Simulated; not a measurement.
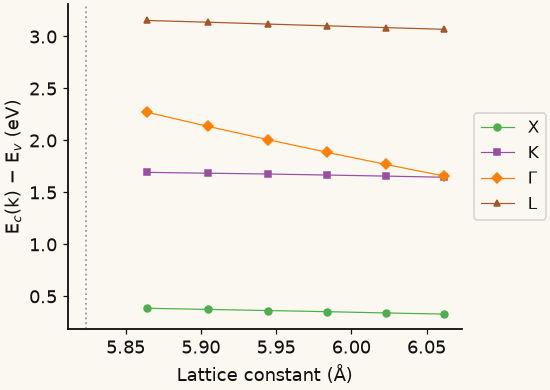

Lowest conduction level at each named k point, counted from the valence-band top at Γ. One run is left out (dotted line).

System: rocksalt MgTe, space group Fm-3m, 2 atoms in the primitive cell. The cell is scaled uniformly. LDA, built-in PAW, no spin polarisation, no spin-orbit coupling, 8×8×8 k mesh, 420 eV cutoff.

| cell | X (eV) | K (eV) | Γ (eV) | L (eV) | pressure (GPa) |
| --- | --- | --- | --- | --- | --- |
| a = 5.864 Å | 0.38 | 1.69 | 2.27 | 3.15 | −0.5 |
| a = 5.905 Å | 0.37 | 1.68 | 2.13 | 3.14 | −1.5 |
| a = 5.945 Å | 0.36 | 1.68 | 2.01 | 3.12 | −2.4 |
| a = 5.984 Å | 0.35 | 1.67 | 1.88 | 3.10 | −3.2 |
| a = 6.023 Å | 0.34 | 1.66 | 1.77 | 3.09 | −3.9 |
| a = 6.061 Å | 0.33 | 1.65 | 1.66 | 3.07 | −4.6 |

### Estimate the values at a = 5.823 Å.

Fits through the other points against the logarithm of the volume give 0.40 eV at X, 1.70 eV at K, 2.39 eV at Γ and 3.17 eV at L (straight lines). The run itself gives 0.40, 1.70, 2.41 and 3.17 eV, within 0.02 eV of the estimates.

### Which of these conduction levels is lowest, and does that change?

The lowest is the one at X, over the whole range, so among these points the gap stays indirect.

### What are the deformation potentials dE/d ln V?

Straight lines against ln V have slopes of −0.6 eV at X, −0.4 eV at K, −6.3 eV at Γ and −0.9 eV at L.

The PAW data sets were made with another functional. LDA, GGA and most meta-GGA functionals understate gaps. The usual form of MgTe is wurtzite or NiAs-type. Spin-orbit coupling is left out, which matters for Te.

Time and hardware: 7 timed runs behind this (LDA single point; inputs of 2 atoms) took 1.1 to 1.5 s of wall time each (median 1.3 s), on 2 threads of Intel Xeon Platinum 8375C (Ice Lake). Launch command: `dft run input.yaml --threads 2 --pin off --max-ram 5632MiB --backend cpu --events-out ev --progress --plain --runs-dir out`. The hosts were shared, so the times are rough. The program was a development build.
